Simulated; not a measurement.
# Calculations on TlCl and related structures

### Relaxation

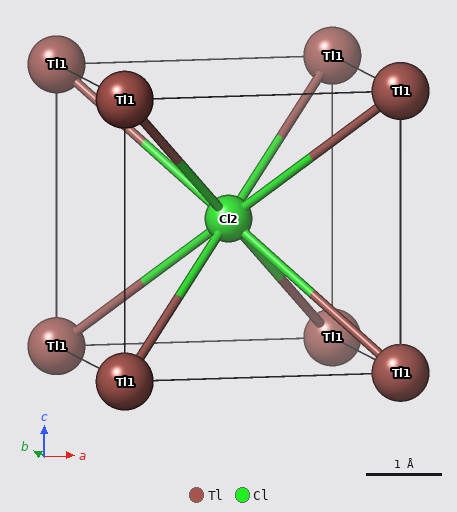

Starting structure of a crystal of TlCl (set up in Pm-3m). Style: ball-and-stick. Shown: the cell of the calculation, slightly off an axis.

Level of theory: DFT PBEsol, scalar-relativistic, plane waves, PAW.

The input:
```yaml
crystal:
  lattice:
    - [3.834, 0.0, 0.0]
    - [0.0, 3.834, 0.0]
    - [0.0, 0.0, 3.834]
  atoms:
    - { symbol: Tl, position: [0.0, 0.0, 0.0] }
    - { symbol: Cl, position: [0.5, 0.5, 0.5] }
basis:
  ecutwfc: 420
kpoints:
  mp_grid: { grid: [8, 8, 8] }
hamiltonian:
  xc: pbesol
scf:
  occupations: { method: gaussian, width: 0.02 }
output:
  forces: true
  stress: true
  eigenvalues: true
relax:
  adjacent_minimum: "off"
  f_tol: 0.005
  max_steps: 80
  cell: { stress_tol: 0.05 }
```

Launched with:
```bash
dft run input.yaml --threads 4 --pin off --max-ram 9216MiB --backend cpu --events-out ev --progress --plain --runs-dir out
```

> Where does the relaxation end?

No atom moves by more than 0.005 Å relative to the cell. The drawn cell changes as follows: a = b = c 3.834 → 3.769 Å (−1.7 %); the volume changes by −5.0 %. Near-neighbour distances that change, for instance: Tl1–Cl2 3.320 → 3.264 Å. The space group stays Pm-3m (No. 221). After 3 accepted moves (4 points after the start) the energy has fallen by 12.5 meV per cell of the calculation. All forces vanish by symmetry, so only the cell relaxes. Pressure: −1.35 GPa at the start and −0.01 GPa at the end. The SCF was repeated once at an unchanged geometry on a basis and grid sized afresh for the cell, which shifted the energy by 0.3 meV per cell of the calculation at most. Cost: 2.2 s on 4 threads of AMD EPYC 7R13 Processor (Zen 3), with other jobs on the host, peak memory 0.41 GiB.

The end point in the same view:

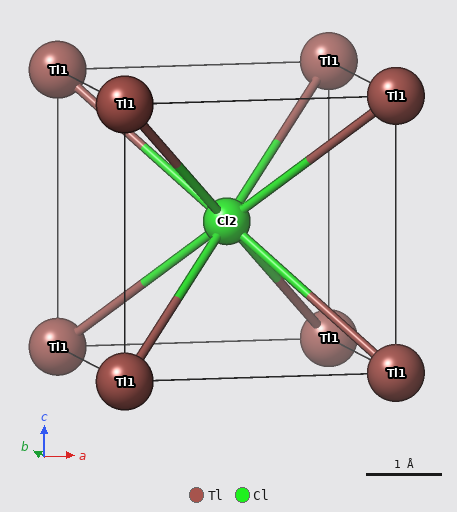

### Relaxation

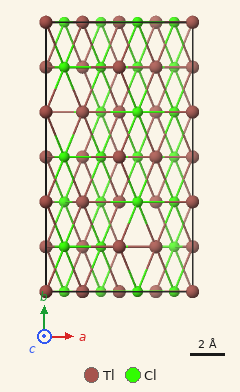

Starting structure of a defect cell of composition Tl12Cl11 (cell charge +1). Style: ball-and-stick. Shown: the conventional cell (2 times the calculation's cell), along the c axis. Lengths and directions refer to the drawn axes.

Case: Cl vacancy, atoms relaxed.

Level of theory: DFT PBEsol, scalar-relativistic, plane waves, PAW.

Input
```yaml
crystal:
  lattice:
    - [-3.7693046137, -7.5386092274, -3.7693046137]
    - [3.7693046137, -3.7693046137, -7.5386092274]
    - [3.7693046137, -7.5386092274, 3.7693046137]
  atoms:
    - { symbol: Tl, position: [0.6666666667, 0.6666666667, 0.0] }
    - { symbol: Tl, position: [0.5833333333, 0.3333333333, 0.25] }
    - { symbol: Tl, position: [0.5, 0.0, 0.5] }
    - { symbol: Tl, position: [0.4166666667, 0.6666666667, 0.75] }
    - { symbol: Tl, position: [0.3333333333, 0.3333333333, 0.0] }
    - { symbol: Tl, position: [0.25, 0.0, 0.25] }
    - { symbol: Tl, position: [0.0833333333, 0.3333333333, 0.75] }
    - { symbol: Tl, position: [1.0, 0.0, 0.0] }
    - { symbol: Tl, position: [0.75, 0.0, 0.75] }
    - { symbol: Tl, position: [0.1666666667, 0.6666666667, 0.5] }
    - { symbol: Tl, position: [0.9166666667, 0.6666666667, 0.25] }
    - { symbol: Tl, position: [0.8333333333, 0.3333333333, 0.5] }
    - { symbol: Cl, position: [0.4583333333, 0.3333333333, 0.625] }
    - { symbol: Cl, position: [0.375, 0.0, 0.875] }
    - { symbol: Cl, position: [0.2916666667, 0.6666666667, 0.125] }
    - { symbol: Cl, position: [0.2083333333, 0.3333333333, 0.375] }
    - { symbol: Cl, position: [0.125, 0.0, 0.625] }
    - { symbol: Cl, position: [0.9583333333, 0.3333333333, 0.125] }
    - { symbol: Cl, position: [0.875, 0.0, 0.375] }
    - { symbol: Cl, position: [0.625, 0.0, 0.125] }
    - { symbol: Cl, position: [0.0416666667, 0.6666666667, 0.875] }
    - { symbol: Cl, position: [0.7916666667, 0.6666666667, 0.625] }
    - { symbol: Cl, position: [0.7083333333, 0.3333333333, 0.875] }
total_charge: 1
basis:
  ecutwfc: 420
kpoints:
  mp_grid: { grid: [4, 4, 4] }
hamiltonian:
  xc: pbesol
scf:
  occupations: { method: gaussian, width: 0.05 }
output:
  forces: true
  stress: true
  eigenvalues: true
  write_density: true
  write_potential: true
  elf: true
  volumetric_format: npy
relax:
  adjacent_minimum: "off"
  f_tol: 0.02
  max_steps: 50
```

Command:
```bash
dft run input.yaml --threads 4 --pin off --max-ram 9216MiB --backend cpu --events-out ev --progress --plain --runs-dir out
```

**What does the optimiser find from here?**

The largest moves, 0.16 Å, are those of Tl10 and Tl11. Tl11 goes along [−2 0 −1]. By element the largest moves are Tl 0.16 Å, Cl 0.08 Å. The cell stays as it was. Among the contacts that change: Tl1–Cl22 3.264 → 3.133 Å, Tl10–Cl22 3.264 → 3.145 Å, Tl10–Cl21 3.264 → 3.193 Å, Tl10–Cl15 3.264 → 3.335 Å. Over 3 geometry steps the energy falls by 0.153 eV per cell of the calculation. The largest force component goes from 0.14 to 0.012 eV/Å.

History of the run:

```json
{"step": "0", "E − E(0), meV/atom": "0.00", "largest force component, eV/Å": "0.1430"}
{"step": "1", "E − E(0), meV/atom": "-5.36", "largest force component, eV/Å": "0.0634"}
{"step": "2", "E − E(0), meV/atom": "-6.59", "largest force component, eV/Å": "0.0239"}
{"step": "3", "E − E(0), meV/atom": "-6.63", "largest force component, eV/Å": "0.0116"}
```

After the run, drawn alike:

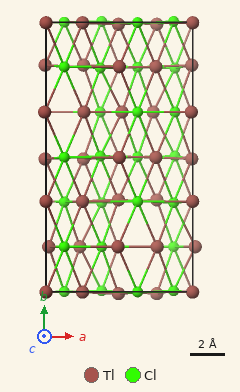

Limits of the set-up: the cell is charged, on a uniform background, and energies carry no finite-size correction.

### Path

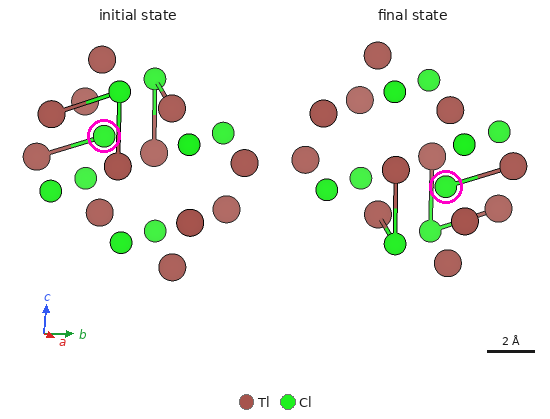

The two relaxed end points of a path for a defect cell of composition Tl12Cl11 (cell charge +1) with a Cl vacancy (23 atoms in the cell). A ball-and-stick model of the atoms within 5.4 Å of the middle of the path, seen slightly off an axis. The moving atom is ringed, with any periodic copies. Bonds to atoms that aren't drawn are left out.

Level of theory: DFT PBEsol, scalar-relativistic, plane waves, PAW.

Run with plane-wave cutoff 420 eV; k-point mesh 4 × 4 × 4; Gaussian smearing 0.05 eV; 3 movable images; climbing image; force threshold 0.05 eV/Å; iteration limit 5.

Start:
```xyz
23
Lattice="-3.7693 -7.5386 -3.7693 3.7693 -3.7693 -7.5386 3.7693 -7.5386 3.7693" Properties=species:S:1:pos:R:3 pbc="T T T"
Tl    3.6763  -15.0197   -3.8623
Tl   -0.0932   -7.4333   -3.6950
Tl    0.0932   -7.6439   -0.0743
Tl    3.8623  -11.3654   -3.6763
Tl    3.7370  -11.2755    0.0083
Tl    0.0743   -3.6640   -0.0932
Tl    3.7610   -7.5710    0.0323
Tl    0.0083  -15.0448   -0.0323
Tl    0.0323  -11.3403   -0.0083
Tl    3.8709   -7.4638   -3.6677
Tl   -0.1016  -11.3827   -7.6402
Tl   -0.0743  -11.4132   -3.6761
Cl    1.8812   -9.4150   -1.9600
Cl    1.8969   -9.4233    1.8724
Cl    1.8709   -5.6966   -5.6677
Cl    1.8865   -5.6540   -1.8865
Cl    5.5786   -9.4150   -5.6574
Cl   -1.8093   -9.4315   -5.6505
Cl    1.8828  -13.1926   -9.4214
Cl    1.8881   -9.4315   -9.3479
Cl    5.6540   -9.4233   -1.8847
Cl    1.8984  -13.1500   -5.6402
Cl    1.8724  -13.1926   -1.8724
```

End:
```
CELL_PARAMETERS angstrom
-3.76930 -7.53861 -3.76930
3.76930 -3.76930 -7.53861
3.76930 -7.53861 3.76930
ATOMIC_POSITIONS crystal
Tl 0.66543 0.67025 0.00375
Tl 0.59185 0.33333 0.23385
Tl 0.50168 0.98519 0.49176
Tl 0.41499 0.68148 0.75824
Tl 0.32481 0.33333 0.01615
Tl 0.25124 0.99641 0.24625
Tl 0.06490 0.33333 0.75851
Tl 0.00235 0.99641 0.00375
Tl 0.76314 0.98519 0.75824
Tl 0.15353 0.68148 0.49176
Tl 0.91432 0.67025 0.24625
Tl 0.85177 0.33333 0.49149
Cl 0.54016 0.66031 0.38077
Cl 0.37650 0.00636 0.86923
Cl 0.29058 0.66883 0.12500
Cl 0.21298 0.33333 0.37601
Cl 0.12483 0.00033 0.62500
Cl 0.95833 0.33333 0.12500
Cl 0.86714 0.00636 0.38077
Cl 0.62608 0.99783 0.12500
Cl 0.04952 0.66031 0.86923
Cl 0.79183 0.66633 0.62500
Cl 0.70369 0.33333 0.87399
```

**Predict the minimum-energy path and its barrier.**

The barrier is about 0.221 eV in both directions, with image 2 at the top; the ends have the same energy. It is a vacancy jump: a nearby atom moves into the empty site and leaves its own site empty. A Cl atom travels furthest, 3.62 Å from end to end, roughly along [1 3 −2], on a straight line. At the highest image its nearest neighbour (Tl) is 2.91 Å away, against 3.14 Å at the start, and the surrounding atoms stand up to 0.23 Å off the mean of their end positions. The band is converged.

Energies of the converged images:

```json
{"image": "0", "path (Å)": "0.00", "E (eV)": "0.000"}
{"image": "1", "path (Å)": "0.98", "E (eV)": "0.120"}
{"image": "2", "path (Å)": "1.97", "E (eV)": "0.221"}
{"image": "3", "path (Å)": "2.95", "E (eV)": "0.120"}
{"image": "4", "path (Å)": "3.94", "E (eV)": "0.000"}
```

The geometry at the top of the path:

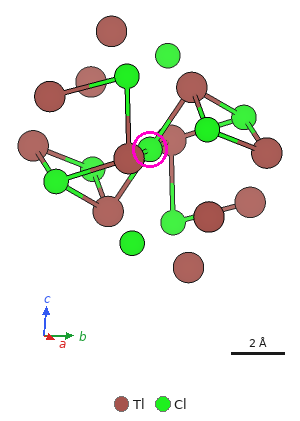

Limits of the set-up: the cell is charged, on a uniform background, and energies carry no finite-size correction.
